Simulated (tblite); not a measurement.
## Single-point calculation, with input and output: HfBrN

System: HfBrN (6 atoms in the cell).
Method: GFN2-xTB tight binding on a periodic cluster of cells at the zone centre (tblite 0.8.0).

The structure derives from an entry of the Crystallography Open Database. The geometry comes from this level: r2scan-rvv10 (a point of a series of volumes). It belongs to a series of runs on one base structure; here: volume +6%.

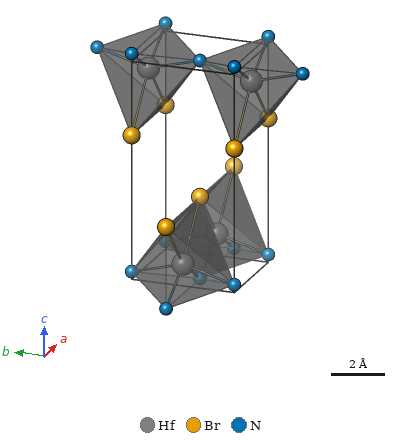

Fig. 1: The structure as given in the input (polyhedral view of the cell of the calculation, seen at an oblique angle; polyhedra are completed across the faces of the cell).

### Input file
```python
import json
from ase import Atoms
from ase.build import make_supercell
from ase.units import Bohr, GPa, Hartree
from tblite.interface import Calculator

atoms = Atoms(['Hf', 'Hf', 'Br', 'Br', 'N', 'N'],
              cell=[[3.62845169, 0.0, 0.0], [0.0, 4.17913563, 0.0], [0.0, 0.0, 8.80723473]],
              scaled_positions=[[0.0, 0.5, 0.099859977], [0.5, 0.0, 0.900140023], [0.5, 0.5, 0.339529268], [0.0, 0.0, 0.660470732], [0.5, 0.5, 0.964640573], [0.0, 0.0, 0.035359427]],
              pbc=True)
cluster = make_supercell(atoms, [[3, 0, 0], [0, 2, 0], [0, 0, 1]])
calc = Calculator('GFN2-xTB', cluster.numbers, cluster.positions / Bohr, lattice=cluster.cell[:] / Bohr, periodic=cluster.pbc)
calc.set('temperature', 0.02 / Hartree)
calc.set('max-iter', 150)
res = calc.singlepoint()
levels = res.get('orbital-energies') * Hartree
nv = round(res.get('orbital-occupations').sum() / 2)
cells = len(cluster) // len(atoms)
out = {'energy_per_cell': res.get('energy') * Hartree / cells, 'homo': levels[nv - 1], 'lumo': levels[nv],
       'stress': (-res.get('virial') * Hartree / cluster.get_volume() / GPa).tolist(), 'charges': res.get('charges')[:len(atoms)].tolist(), 'electrons': 2 * nv / cells}
json.dump(out, open('results.json', 'w'))
for key, value in out.items():
    print(key, value)
```

Run on 1 thread of Arm Neoverse V2, 24 GiB of memory available, shared host.

Command:
```bash
python run.py
```

### Log
```
------------------------------------------------------------
  cycle        total energy    energy error   density error
------------------------------------------------------------
      1     -94.67150017384  -9.4860808E+01   6.4314750E-01
      2     -71.45533324553   2.3216167E+01   1.4644035E+00
      3     -100.4736917844  -2.9018359E+01   6.2499783E-01
      4      13.21753332975   1.1369123E+02   1.3731268E+00
      5     -97.92302119746  -1.1114055E+02   4.5034161E-01
      6     -102.7279257652  -4.8049046E+00   2.2561858E-01
      7     -99.87551371083   2.8524121E+00   3.3068433E-01
      8     -102.2514992773  -2.3759856E+00   1.9882169E-01
      9     -102.6803161193  -4.2881684E-01   1.6823185E-01
     10     -102.9903851502  -3.1006903E-01   1.4794046E-01
     11     -103.0420925727  -5.1707423E-02   1.3534356E-01
     12     -103.0353593166   6.7332561E-03   1.3335642E-01
     13     -103.0323150938   3.0442229E-03   1.3271974E-01
     14     -103.0328734812  -5.5838746E-04   1.3333040E-01
     15     -103.0170705501   1.5802931E-02   1.2820329E-01
     16     -103.0383400569  -2.1269507E-02   1.0946307E-01
     17     -103.0679312302  -2.9591173E-02   8.4448840E-02
     18     -103.0722875137  -4.3562836E-03   7.5125833E-02
     19     -103.0705834764   1.7040373E-03   6.4840970E-02
     20     -103.0731485670  -2.5650905E-03   4.6914175E-02
     21     -103.0762389816  -3.0904147E-03   4.2226199E-02
     22     -103.0830704955  -6.8315139E-03   3.6603062E-02
     23     -103.0982178387  -1.5147343E-02   2.5950848E-02
     24     -103.1051784323  -6.9605936E-03   2.0283543E-02
     25     -103.1072118322  -2.0333999E-03   1.8263667E-02
     26     -103.1093915813  -2.1797491E-03   1.5779066E-02
     27     -103.1085759098   8.1567149E-04   1.6525095E-02
     28     -103.1118010748  -3.2251650E-03   1.2429729E-02
     29     -103.1128069216  -1.0058468E-03   1.0854696E-02
     30     -103.1141783401  -1.3714185E-03   8.2453073E-03
     31     -103.1149228454  -7.4450525E-04   6.4457249E-03
     32     -103.1157320387  -8.0919331E-04   3.6091610E-03
     33     -103.1157423020  -1.0263330E-05   3.5849359E-03
     34     -103.1157435759  -1.2738678E-06   3.5889778E-03
     35     -103.1157596607  -1.6084846E-05   3.5113532E-03
     36     -103.1157934225  -3.3761790E-05   3.3916600E-03
     37     -103.1158314759  -3.8053364E-05   3.1632394E-03
     38     -103.1158713765  -3.9900641E-05   2.8737482E-03
     39     -103.1159374387  -6.6062190E-05   2.3509935E-03
     40     -103.1159981364  -6.0697676E-05   1.7724474E-03
     41     -103.1160247741  -2.6637701E-05   1.4746301E-03
     42     -103.1160266339  -1.8598230E-06   1.4517115E-03
     43     -103.1160261504   4.8350842E-07   1.4563549E-03
     44     -103.1160407070  -1.4556635E-05   1.2630115E-03
     45     -103.1160445746  -3.8676077E-06   1.0899703E-03
     46     -103.1160487849  -4.2102260E-06   8.7530547E-04
     47     -103.1160703413  -2.1556464E-05   4.5043646E-04
     48     -103.1160718112  -1.4699281E-06   4.1617670E-04
     49     -103.1160713436   4.6761947E-07   4.3404030E-04
     50     -103.1160715418  -1.9815725E-07   4.2809800E-04
     51     -103.1160762685  -4.7267315E-06   2.9680096E-04
     52     -103.1160770421  -7.7358736E-07   2.1494617E-04
     53     -103.1160770700  -2.7911383E-08   2.0939766E-04
     54     -103.1160772016  -1.3154204E-07   2.0928646E-04
     55     -103.1160775760  -3.7447170E-07   2.0260972E-04
     56     -103.1160776102  -3.4133549E-08   1.9553576E-04
     57     -103.1160766814   9.2879895E-07   2.7195918E-04
     58     -103.1160760325   6.4881689E-07   2.6925435E-04
     59     -103.1160761688  -1.3626111E-07   2.4804935E-04
     60     -103.1160767076  -5.3882188E-07   2.0747339E-04
     61     -103.1160777644  -1.0567989E-06   1.3656127E-04
     62     -103.1160774863   2.7814667E-07   1.6059795E-04
     63     -103.1160770145   4.7175627E-07   2.0221037E-04
     64     -103.1160767078   3.0674055E-07   2.2684228E-04
     65     -103.1160734189   3.2888636E-06   4.1287802E-04
     66     -103.1160737336  -3.1467545E-07   4.0345283E-04
     67     -103.1160726761   1.0574975E-06   4.4659149E-04
     68     -103.1160726490   2.7050191E-08   4.4932040E-04
     69     -103.1160723698   2.7928407E-07   4.5828261E-04
     70     -103.1160727494  -3.7962374E-07   4.4418686E-04
     71     -103.1160735770  -8.2761707E-07   4.1518840E-04
     72     -103.1160743132  -7.3619472E-07   3.8055447E-04
     73     -103.1160745579  -2.4469674E-07   3.6298154E-04
     74     -103.1160749435  -3.8559681E-07   3.3974702E-04
     75     -103.1160765099  -1.5664444E-06   2.3670804E-04
     76     -103.1160769078  -3.9788948E-07   2.0917669E-04
     77     -103.1160769200  -1.2217313E-08   2.1352873E-04
     78     -103.1160767477   1.7230501E-07   2.3821445E-04
     79     -103.1160768685  -1.2076637E-07   2.3400503E-04
     80     -103.1160772307  -3.6222470E-07   2.1185365E-04
     81     -103.1160776466  -4.1585476E-07   1.8285746E-04
     82     -103.1160782107  -5.6414854E-07   1.2777784E-04
     83     -103.1160785516  -3.4082690E-07   6.4946683E-05
     84     -103.1160786131  -6.1513731E-08   4.7025033E-05
     85     -103.1160786142  -1.1058887E-09   4.6826683E-05
     86     -103.1160786143  -1.3072565E-10   4.6770124E-05
     87     -103.1160786122   2.1395437E-09   4.7728326E-05
     88     -103.1160786113   8.5236707E-10   4.7814470E-05
     89     -103.1160785981   1.3203234E-08   5.1189123E-05
     90     -103.1160786196  -2.1445544E-08   4.1465062E-05
     91     -103.1160786262  -6.6414003E-09   3.9220045E-05
     92     -103.1160786234   2.8294522E-09   4.0095972E-05
     93     -103.1160786383  -1.4954921E-08   3.2386014E-05
     94     -103.1160786500  -1.1708821E-08   3.6099980E-05
     95     -103.1160786697  -1.9629084E-08   2.6037395E-05
     96     -103.1160786734  -3.6892089E-09   2.0080181E-05
     97     -103.1160786838  -1.0406879E-08   7.6865429E-06
------------------------------------------------------------

 total:                                   2.669 sec
energy_per_cell -467.65523706381845
homo -11.629890640907638
lumo -11.070601695179265
stress [[-2.097362786800463, -1.5982038741135148e-06, 7.126003892991545e-07], [-1.598203873915849e-06, -4.004833580521036, -0.00013775131366361307], [7.126003891710576e-07, -0.0001377513136633046, -2.6448089476420082]]
charges [0.7478231632013292, 0.7478149436165122, -0.11085620299653208, -0.11084701474716427, -0.6369533742615916, -0.6369361262138404]
electrons 32.0
```

### Key numbers

| quantity | value |
| --- | --- |
| outcome | converged |
| space group (tolerance 0.01 Å) | Pmmn (59) |
| electrons treated | 32 |
| total energy | −467.6552 eV |
| band gap | 0.56 eV |
| pressure | −2.92 GPa |
| wall time | 3.2 s |
| peak memory | 0.1 GiB |
